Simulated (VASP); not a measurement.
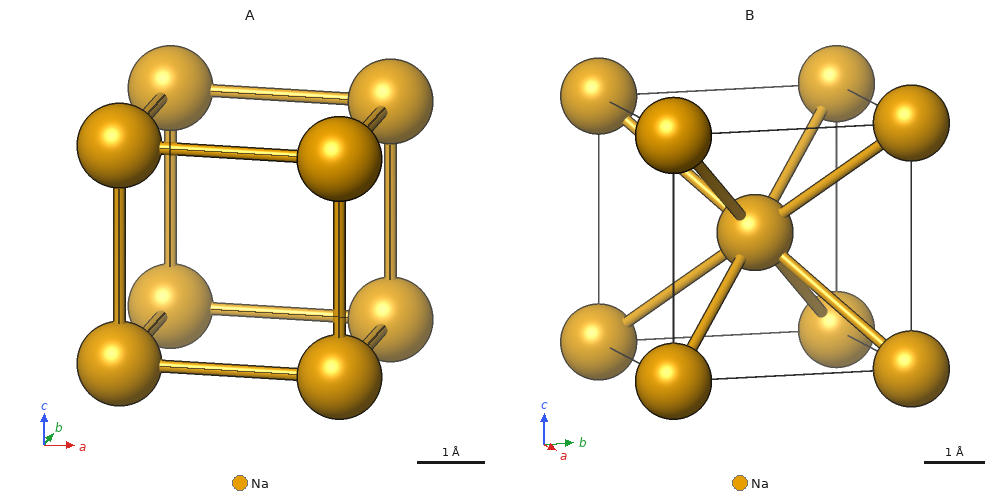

Two structures of Na, each relaxed (cell and atoms) at zero pressure; conventional cells in solid outline, small ones repeated, each panel with its own scale. Alike in all runs: VASP 6.6.1; functional PBE; VASP's PAW PBE potentials, release 64 (Na_pv); cutoff 600 eV; occupations gaussian, width 0.1 eV; no spin polarisation; no spin-orbit coupling. The k meshes have like spacings.

**Give the type and space group of each panel.**

A: simple cubic (α-Po type), Pm-3m; B: body-centred cubic (W type), Im-3m.

**Which of these is lowest in energy, and how far above it do the others lie?**

B, then A (+118 meV/atom), static energies at zero smearing.

**Collect the results in a table.**

| panel | space group | E − E(lowest) (meV/atom) | volume (Å³/atom) |
| --- | --- | --- | --- |
| B | Im-3m | 0 | 37.0 |
| A | Pm-3m | 118 | 39.9 |

The starts are database entries or structure types tried for this composition, and the most stable form need not be among them.

Of two timed runs behind this (PBE cell relaxation), the shorter took 34 s of wall time and the longer 55 s, on one MPI rank of AMD EPYC 7R43 (Zen 3) or Intel Xeon Platinum 8488C (Sapphire Rapids). Launch command: `mpirun -np 1 vasp_std > vasp.out`. The hosts were shared, so the times are rough.
